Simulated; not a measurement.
System: SiO2, space group P6_322, 12 atoms in the cell.

```yaml
crystal:
  lattice:
    - [5.06168, 0.00000, 0.00000]
    - [-2.53084, 4.38355, 0.00000]
    - [0.00000, 0.00000, 8.59529]
  atoms:
    - { symbol: Si, position: [0.66667, 0.33333, 0.93716] }
    - { symbol: Si, position: [0.66667, 0.33333, 0.56284] }
    - { symbol: Si, position: [0.33333, 0.66667, 0.06284] }
    - { symbol: Si, position: [0.33333, 0.66667, 0.43716] }
    - { symbol: O, position: [0.00000, 0.41387, 0.00000] }
    - { symbol: O, position: [0.41387, 0.41387, 0.50000] }
    - { symbol: O, position: [0.58613, 0.00000, 0.50000] }
    - { symbol: O, position: [0.58613, 0.58613, 0.00000] }
    - { symbol: O, position: [0.00000, 0.58613, 0.50000] }
    - { symbol: O, position: [0.66667, 0.33333, 0.75000] }
    - { symbol: O, position: [0.33333, 0.66667, 0.25000] }
    - { symbol: O, position: [0.41387, 0.00000, 0.00000] }
```

Computed with an electronic-structure code: DFT PBEsol, scalar-relativistic, plane waves, PAW, no spin polarisation, 6×6×4 k mesh, Gaussian smearing of 0.02 eV.

What does rigid-band transport give for the Seebeck coefficient?

At 300 K and 10¹⁹ cm⁻³ the Seebeck coefficient is 501 μV/K for holes and −229 μV/K for electrons; the larger size for holes shows the larger density-of-states mass of the valence band. At 300 K it goes from 698 to 143 μV/K for holes and from −421 to −18 μV/K for electrons between 10¹⁸ cm⁻³ and 10²¹ cm⁻³, so its size falls as carriers are added. At 10¹⁹ cm⁻³ the hole value goes from 501 to 628 μV/K on heating to 900 K. The largest power factor over τ is for p type at 10²¹ cm⁻³ and 900 K, about 4.5 × 10¹¹ W m⁻¹ K⁻² s⁻¹.

The bands are interpolated from a finite k mesh, so the values are approximate.

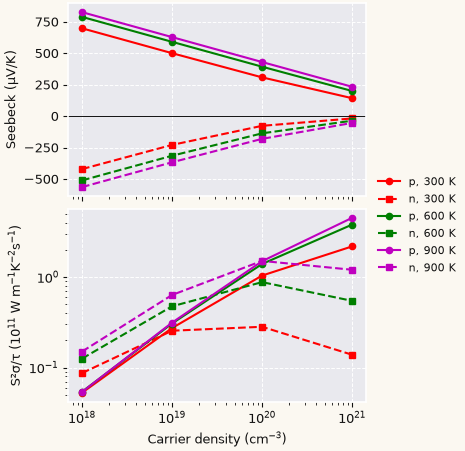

Seebeck coefficient and power factor over the relaxation time against doping (rigid bands, constant relaxation time, mean of three directions).

The run behind this (12 atoms in its input, 3 SCF iterations) needed 12 min on 4 threads of AMD EPYC 9B14 (Zen 4), with a peak memory of 2.8 GiB. The command was `dft run input.yaml --threads 4 --pin off --max-ram 12288MiB --backend cpu --events-out ev --progress --plain --runs-dir out`. The host was shared, and the program was a development build.
